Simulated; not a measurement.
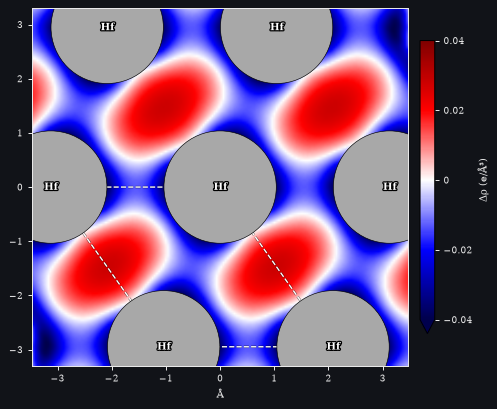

Hf. Difference of the valence pseudo-densities of two functionals at the same geometry, on the (11̄0) plane of the calculation cell: one of HF and r2SCAN0 less the other.

Both computed with an electronic-structure code (plane waves, PAW), on the same k-point mesh. Grey discs cover the atomic cores.

**Which was subtracted from which, and what does the map show?**

It is HF less r2SCAN0. Against r2SCAN0, HF gives less density around Hf (−0.009 e/Å³ on average at 1.2 Å from the nucleus) and a change of −0.013 e/Å³ at the midpoint of Hf–Hf.

Timing: of two timed runs behind this, the shorter needed 8.7 s of wall time and the longer 17 s, on one NVIDIA H100 GPU, with 2 threads of AMD EPYC 7R13 (Zen 3). Shared hosts; development build.
